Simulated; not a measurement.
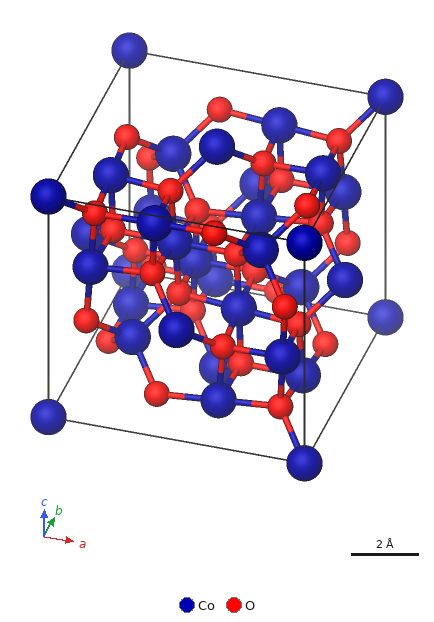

*The structure (ball-and-stick view of the cell 4 times as large as that of the calculation, set on its symmetry axes, seen at an oblique angle).*

Near neighbours in the crystal (not all of them lie inside the picture): Co has 6 O at 1.93 Å; Co has 4 O at 1.93 Å; O has 4 Co at 1.93 Å.

Co₃O₄: single-point calculation (part 1 of 2)

The run: single-point calculation of Co₃O₄ (14 atoms in the cell). Method and program: DFT PBE, scalar-relativistic, plane waves, PAW, spin-polarised.

The structure derives from an entry of the Crystallography Open Database. Figures and captions count atoms from 1; the log counts them from 0 in places.

**Input**
```yaml
crystal:
  lattice:
    - [0.0, 4.051092176, 4.051092176]
    - [4.051092176, 0.0, 4.051092176]
    - [4.051092176, 4.051092176, 0.0]
  atoms:
    - { symbol: Co, position: [0.625, 0.625, 0.625], spin: 4.0 }
    - { symbol: Co, position: [0.125, 0.625, 0.625], spin: 4.0 }
    - { symbol: Co, position: [0.625, 0.625, 0.125], spin: 4.0 }
    - { symbol: Co, position: [0.625, 0.125, 0.625], spin: 4.0 }
    - { symbol: Co, position: [0.0, 0.0, 0.0], spin: 4.0 }
    - { symbol: Co, position: [0.25, 0.25, 0.25], spin: -4.0 }
    - { symbol: O, position: [0.3878328411, 0.3878328411, 0.3878328411] }
    - { symbol: O, position: [0.4134985233, 0.8621671589, 0.8621671589] }
    - { symbol: O, position: [0.3878328411, 0.3878328411, 0.8365014767] }
    - { symbol: O, position: [0.8621671589, 0.4134985233, 0.8621671589] }
    - { symbol: O, position: [0.8365014767, 0.3878328411, 0.3878328411] }
    - { symbol: O, position: [0.8621671589, 0.8621671589, 0.8621671589] }
    - { symbol: O, position: [0.3878328411, 0.8365014767, 0.3878328411] }
    - { symbol: O, position: [0.8621671589, 0.8621671589, 0.4134985233] }
basis:
  ecutwfc: 420
  ecutrho_ratio: 4
kpoints:
  mp_grid: { grid: [8, 8, 8] }
hamiltonian:
  xc: pbe
scf:
  occupations: { method: gaussian, width: 0.05 }
  lower_state_search: "off"
output:
  forces: true
  stress: true
  eigenvalues: true
  populations: true
magnetization:
  spin_polarized: true
```

Machine: 2 threads of Intel Xeon @ 2.70GHz, 189 GiB of memory available, shared host.

Run as:
```bash
dft run input.yaml --threads 2 --pin off --max-ram 5120MiB --backend cpu --events-out ev --progress --plain --runs-dir out
```

**The program's output**
```
Engine: dft, x86_64-unknown-linux-gnu
Pseudopotentials: kind: paw
Pseudopotential: Co, paw, valence charge 17, recommended cutoff 420 eV (normal), Co.paw
Pseudopotential: O, paw, valence charge 6, recommended cutoff 420 eV (normal), O.paw
Functional definition: PBE
  parameter kappa = 0.804
  parameter beta = 0.06672455060314922
  exchange = pbe_x(kappa = kappa, mu = beta*pi^2/3)
  correlation = pbe_c(beta = beta)
Crystal: 14 atoms, lattice volume = 132.968 Å³
Basis set: ecut = 420 eV, 2637 PW (Γ), exchange–correlation on 80×80×80 points (8 copies of the dense FFT grid, shifted against one another)
Bands: 105, of which v1, the nominal top of the filled ones, is band 75 counted from 1 (74 counted from 0)
Symmetry: 24 space group operations
Space group: F-43m (ITA 216), of the structure as read, at distance tolerance 5.1e-5 Å
Magnetic group: BNS 216.74 (UNI 1576), of the structure as read, at distance tolerance 5.1e-5 Å
k-points: 29 of 512 (time reversal used)
Non-local potential: Co, projectors of the file, l = 0: 3, l = 1: 2, l = 2: 3, l = 3: 1
Non-local potential: O, projectors of the file, l = 0: 2, l = 1: 2, l = 2: 1
PAW form: soft (Blöchl's): semilocal exchange-correlation on the pseudo side does not see the compensation charge
PAW one-centre angular grid: Co, 590 points (default); XC on 64 Gauss nodes
PAW one-centre angular grid: O, 110 points (default); XC on 64 Gauss nodes
Initial density: superposition of atomic densities (chi_scale 0.1, normalization cell, long waves kept (reshape's long-wave potential 0.03 eV rms))
Starting moments: Σ|m| = 24 μB on 6 of 14 sites
Initial wavefunctions: pseudopotential atomic-orbital guess
Functional: x = pbe(κ = 0.804, μ = 0.2195149727645171), c = pbe(β = 0.06672455060314922)
SCF iter   1: F=—  HF=-35294.560796 eV  |F-HF|=—  |Δ(HF+E_count)|=         —  Δρ=3.49e-1 (↑1.98e-1 ↓3.49e-1)  dr2=1.15e2  dr2_m=6.43e1  M=4.960 μB ∫|m|=8.777 μB  β_m=0.30  ethr=3.10e-3  ⟨swp⟩=6.0  Hψ=21840  notcnv=0  defer=5
preconditioner: auto → Kerker (q_TF=auto, 2.784 Å⁻¹)  [metal: Δε(μ)=0.002 eV  Ē_g=14.197 eV  σ=0.050 eV  W_gap=0.02  n_scr=58 (ndim 8)  ℏωp=32.5 eV  f_vac=0.000  D(μ)=11.10/eV (n_scr^D=136)]
spin=Collinear: Kerker preconditioning applied to the charge; magnetization (m = ρ↑ − ρ↓) channel mixes plain (no charge-response kernel on spin).
SCF iter   2: F=—  HF=-35287.930403 eV  |F-HF|=—  |Δ(HF+E_count)|=    6.63e0  Δρ=1.53e-1 (↑1.16e-1 ↓1.53e-1)  dr2=5.12e1  dr2_m=9.49e0  M=9.372 μB ∫|m|=16.503 μB  β_m=0.30  ethr=3.10e-3  ⟨swp⟩=3.1  Hψ=12659  notcnv=0  defer=1086
SCF iter   3: F=—  HF=-35290.043893 eV  |F-HF|=—  |Δ(HF+E_count)|=    2.11e0  Δρ=2.16e-1 (↑2.06e-1 ↓2.16e-1)  dr2=1.19e2  dr2_m=2.36e1  M=8.844 μB ∫|m|=11.651 μB  β_m=0.30  ethr=3.10e-3  ⟨swp⟩=2.3  Hψ=12045  notcnv=0  defer=1088
SCF iter   4: F=—  HF=-35287.396358 eV  |F-HF|=—  |Δ(HF+E_count)|=    2.65e0  Δρ=9.21e-2 (↑8.47e-2 ↓9.21e-2)  dr2=2.41e0  dr2_m=8.72e0  M=6.193 μB ∫|m|=11.493 μB  β_m=0.30  ethr=3.10e-3  ⟨swp⟩=2.1  Hψ=8799  notcnv=0  defer=1076
SCF iter   5: F=—  HF=-35288.170373 eV  |F-HF|=—  |Δ(HF+E_count)|=   7.74e-1  Δρ=1.47e-1 (↑8.08e-2 ↓1.47e-1)  dr2=2.81e1  dr2_m=1.08e1  M=5.483 μB ∫|m|=12.062 μB  β_m=0.30  ethr=1.61e-3  ⟨swp⟩=2.1  Hψ=8741  notcnv=0  defer=1086
SCF iter   6: F=—  HF=-35288.505590 eV  |F-HF|=—  |Δ(HF+E_count)|=   3.35e-1  Δρ=8.08e-2 (↑7.60e-2 ↓8.08e-2)  dr2=8.22e0  dr2_m=5.43e0  M=4.049 μB ∫|m|=10.560 μB  β_m=0.30  ethr=1.61e-3  ⟨swp⟩=2.0  Hψ=7928  notcnv=0  defer=1086
SCF iter   7: F=—  HF=-35288.671512 eV  |F-HF|=—  |Δ(HF+E_count)|=   1.66e-1  Δρ=7.23e-2 (↑7.23e-2 ↓6.82e-2)  dr2=1.11e0  dr2_m=5.71e0  M=3.077 μB ∫|m|=9.354 μB  β_m=0.30  ethr=1.61e-3  ⟨swp⟩=2.0  Hψ=6303  notcnv=0  defer=1086
SCF iter   8: F=—  HF=-35289.259850 eV  |F-HF|=—  |Δ(HF+E_count)|=   5.88e-1  Δρ=9.84e-2 (↑9.84e-2 ↓5.48e-2)  dr2=8.64e0  dr2_m=5.55e0  M=3.946 μB ∫|m|=8.641 μB  β_m=0.30  ethr=7.37e-4  ⟨swp⟩=2.0  Hψ=11145  notcnv=0  defer=1086
SCF iter   9: F=—  HF=-35289.410114 eV  |F-HF|=—  |Δ(HF+E_count)|=   1.50e-1  Δρ=7.48e-2 (↑6.63e-2 ↓7.48e-2)  dr2=2.43e-1  dr2_m=6.01e0  M=1.366 μB ∫|m|=7.684 μB  β_m=0.30  ethr=7.37e-4  ⟨swp⟩=2.0  Hψ=7075  notcnv=0  defer=1087
SCF iter  10: F=—  HF=-35289.835017 eV  |F-HF|=—  |Δ(HF+E_count)|=   4.25e-1  Δρ=6.82e-2 (↑6.32e-2 ↓6.82e-2)  dr2=2.07e-1  dr2_m=5.19e0  M=0.519 μB ∫|m|=6.998 μB  β_m=0.30  ethr=1.62e-4  ⟨swp⟩=2.0  Hψ=6879  notcnv=0  defer=1087
SCF iter  11: F=—  HF=-35290.189018 eV  |F-HF|=—  |Δ(HF+E_count)|=   3.54e-1  Δρ=5.52e-2 (↑5.52e-2 ↓5.50e-2)  dr2=8.60e-2  dr2_m=3.67e0  M=0.298 μB ∫|m|=6.553 μB  β_m=0.30  ethr=1.38e-4  ⟨swp⟩=2.1  Hψ=7176  notcnv=0  defer=1087
SCF iter  12: F=—  HF=-35290.446306 eV  |F-HF|=—  |Δ(HF+E_count)|=   2.57e-1  Δρ=4.56e-2 (↑4.56e-2 ↓4.51e-2)  dr2=2.11e-2  dr2_m=2.50e0  M=0.073 μB ∫|m|=6.273 μB  β_m=0.30  ethr=5.74e-5  ⟨swp⟩=2.0  Hψ=7051  notcnv=0  defer=1086
SCF iter  13: F=—  HF=-35290.610840 eV  |F-HF|=—  |Δ(HF+E_count)|=   1.65e-1  Δρ=3.66e-2 (↑3.66e-2 ↓3.54e-2)  dr2=1.19e-2  dr2_m=1.58e0  M=0.023 μB ∫|m|=6.074 μB  β_m=0.30  ethr=1.41e-5  ⟨swp⟩=2.0  Hψ=10860  notcnv=0  defer=1086
Mixer restart at iter 13: flushing history
spin-set hold released at iteration 13 (site moments contracting): the magnetisation degrees of freedom join the quasi-Newton model from the next iteration; the mixer history was flushed
SCF iter  14: F=—  HF=-35290.720033 eV  |F-HF|=—  |Δ(HF+E_count)|=   1.09e-1  Δρ=2.85e-2 (↑2.85e-2 ↓2.80e-2)  dr2=2.09e-3  dr2_m=9.71e-1  M=0.005 μB ∫|m|=5.934 μB  β_m=0.62  ethr=7.94e-6  ⟨swp⟩=2.4  Hψ=8632  notcnv=0  defer=1086
SCF iter  15: F=—  HF=-35290.978275 eV  |F-HF|=—  |Δ(HF+E_count)|=   2.58e-1  Δρ=2.20e-2 (↑2.20e-2 ↓1.05e-2)  dr2=8.46e-1  dr2_m=1.18e-1  M=0.000 μB ∫|m|=5.295 μB  β_m=0.48  ethr=1.40e-6  ⟨swp⟩=3.1  Hψ=12372  notcnv=0  defer=1086
SCF iter  16: F=—  HF=-35290.914867 eV  |F-HF|=—  |Δ(HF+E_count)|=   6.34e-2  Δρ=4.65e-3 (↑3.49e-3 ↓4.65e-3)  dr2=6.67e-3  dr2_m=1.90e-2  M=-0.000 μB ∫|m|=5.385 μB  β_m=0.74  ethr=1.40e-6  ⟨swp⟩=3.0  Hψ=16009  notcnv=0  defer=1088
SCF iter  17: F=—  HF=-35290.927947 eV  |F-HF|=—  |Δ(HF+E_count)|=   1.31e-2  Δρ=5.96e-3 (↑5.96e-3 ↓4.60e-3)  dr2=1.02e-1  dr2_m=4.03e-3  M=-0.000 μB ∫|m|=5.304 μB  β_m=0.60  ethr=1.40e-6  ⟨swp⟩=2.3  Hψ=10029  notcnv=0  defer=1088  recentre
SCF iter  18: F=—  HF=-35290.922435 eV  |F-HF|=—  |Δ(HF+E_count)|=   5.51e-3  Δρ=3.49e-3 (↑8.33e-4 ↓3.49e-3)  dr2=1.70e-2  dr2_m=3.43e-3  M=0.000 μB ∫|m|=5.330 μB  β_m=0.58  ethr=1.40e-6  ⟨swp⟩=2.3  Hψ=10015  notcnv=0  defer=1088
SCF iter  19: F=—  HF=-35290.922365 eV  |F-HF|=—  |Δ(HF+E_count)|=   7.03e-5  Δρ=8.48e-4 (↑4.03e-4 ↓8.48e-4)  dr2=1.27e-3  dr2_m=1.23e-4  M=-0.000 μB ∫|m|=5.294 μB  β_m=0.54  ethr=1.40e-6  ⟨swp⟩=2.0  Hψ=10391  notcnv=0  defer=1088
SCF iter  20: F=—  HF=-35290.922279 eV  |F-HF|=—  |Δ(HF+E_count)|=   8.56e-5  Δρ=3.92e-4 (↑2.47e-4 ↓3.92e-4)  dr2=2.68e-4  dr2_m=4.93e-5  M=-0.000 μB ∫|m|=5.296 μB  β_m=0.77  ethr=8.45e-7  ⟨swp⟩=1.9  Hψ=5502  notcnv=0  defer=1088
SCF iter  21: F=—  HF=-35290.922307 eV  |F-HF|=—  |Δ(HF+E_count)|=   2.79e-5  Δρ=8.72e-5 (↑8.72e-5 ↓8.66e-5)  dr2=2.52e-5  dr2_m=2.37e-6  M=0.000 μB ∫|m|=5.296 μB  β_m=0.70  ethr=1.79e-7  ⟨swp⟩=2.3  Hψ=7710  notcnv=0  defer=1088
SCF iter  22: F=—  HF=-35290.922080 eV  |F-HF|=—  |Δ(HF+E_count)|=   2.27e-4  Δρ=1.01e-4 (↑6.16e-5 ↓1.01e-4)  dr2=2.71e-5  dr2_m=1.20e-6  M=0.000 μB ∫|m|=5.297 μB  β_m=0.70  ethr=1.68e-8  ⟨swp⟩=2.0  Hψ=8941  notcnv=0  defer=1088
SCF iter  23: F=—  HF=-35290.922081 eV  |F-HF|=—  |Δ(HF+E_count)|=   3.86e-7  Δρ=6.91e-5 (↑3.80e-5 ↓6.91e-5)  dr2=1.27e-5  dr2_m=5.73e-7  M=0.000 μB ∫|m|=5.297 μB  β_m=0.77  ethr=1.68e-8  ⟨swp⟩=1.0  Hψ=5002  notcnv=0  defer=1088
SCF iter  24: F=—  HF=-35290.922080 eV  |F-HF|=—  |Δ(HF+E_count)|=   5.51e-7  Δρ=2.38e-5 (↑1.19e-5 ↓2.38e-5)  dr2=9.18e-7  dr2_m=1.10e-7  M=-0.000 μB ∫|m|=5.296 μB  β_m=0.88  ethr=8.48e-9  ⟨swp⟩=2.0  Hψ=5246  notcnv=0  defer=1088
SCF iter  25: F=-35290.922080 eV  HF=-35290.922080 eV  |F-HF|=3.63e-8  |Δ(HF+E_count)|=   3.58e-8  Δρ=4.73e-6 (↑4.73e-6 ↓3.86e-6)  dr2=4.98e-8  dr2_m=6.90e-9  M=0.000 μB ∫|m|=5.296 μB  ethr=6.67e-11  ⟨swp⟩=9.8  Hψ=31816  notcnv=0
SCF 1 converged in 25 iterations: F = -35290.922080 eV  dr2 = 4.98e-8
  greatest PAW one-centre occupation: 1.003 electrons in one spin orbital (limit 2), on the Co atom at site 4 (counted from 0), in its partial waves of l = 1
```

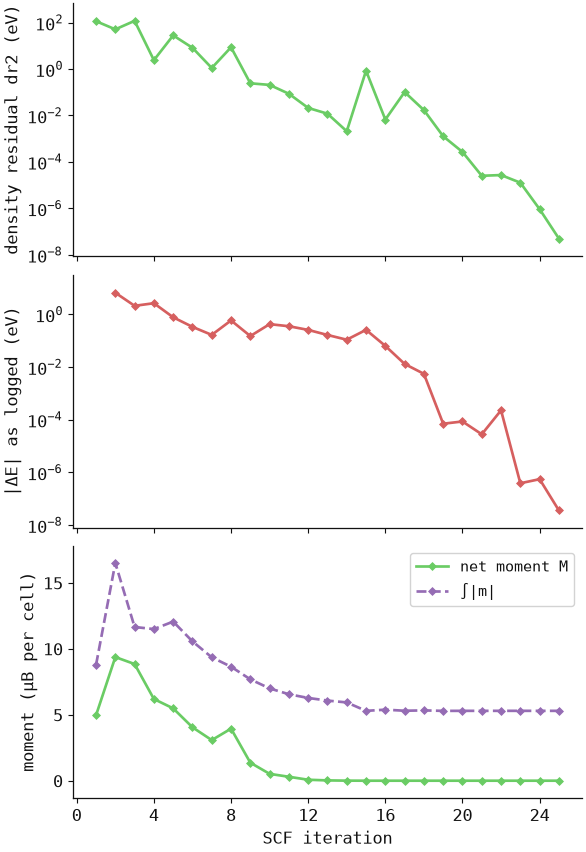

*Convergence of the self-consistent field: density residual dr2, size of the energy change and magnetic moment against the SCF iteration.*

The residual falls unevenly and jumps up by a factor of two or more 5 times on the way down. The net moment goes from 5.0 to 0.0 μB per cell, with excursions between 0.0 and 9.4 on the way.

```
SCF converged after 25 iterations
Magnetization: 0.0000 μB (75.0000 up, 75.0000 down)
Absolute magnetization: 5.3169 μB (∫|ρ↑−ρ↓|, with the PAW one-centre terms)
Spin contamination: 2.9665 ħ² per cell (⟨S²⟩ above its minimum at these occupations)
Per-site moments (μB) at R_I (Å): [(-9.881650632916722e-6, 0.7949657708285357), (-9.881650633335514e-6, 0.7949657708285357), (-9.881650633026982e-6, 0.7949657708285357), (-9.881650633524305e-6, 0.7949657708285357), (2.1258737351535792, 0.7978833621950755), (-2.1258379561072296, 0.7978833621950753), (-0.05019407064545549, 0.7949657708285363), (0.050199030059365386, 0.7949657708285357), (-0.05019407064545605, 0.7949657708285359), (0.05019903005936543, 0.7949657708285357), (-0.050194070645455724, 0.7949657708285359), (0.050199030059365685, 0.7949657708285357), (-0.05019407064545593, 0.7949657708285359), (0.050199030059365414, 0.7949657708285357)]
Free energy (F): -35290.922080 eV
Harris-Foulkes:  -35290.922080 eV  (|F-HF|=3.63e-8)
Internal energy: -35290.922080 eV  (E = F + TS)
E sigma→0 (E₀):  -35290.922080 eV
Fermi energy:    12.548195 eV
--- Per-component energies (eV) ---
  E_band       = -1997.459022
  E_kinetic    = 4086.429303
  E_local      = -23224.916633  (includes V_loc(G=0)·N_el)
  E_nonlocal   = 3132.135120
  E_hartree    = 9587.362699
  E_xc         = -1530.389582
  E_vxc        = -1966.223482  (∫ρ·V_xc dr)
  E_paw        = -10349.812176  (= ΣΔE_a)
  E_vpaw       = -3199.626675  (= ΣTr[D̂ρ^β])
  E_aug_tail   = 0.018955  (compensation charges beyond the density's cutoff)
  E_ewald      = -16991.749767
  E_smearing   = -0.000000  (= −TS)
  E_closure    = -0.000000  (closes the sum)
  Σ components = -35290.922080   (vs F -35290.922080, Δ=0.00e0)
```

The PBE single point behind this (14 atoms in its input) took 1.7 min on 2 threads of Intel Xeon at 2.7 GHz. The machine was shared with other jobs. The program was a development build.
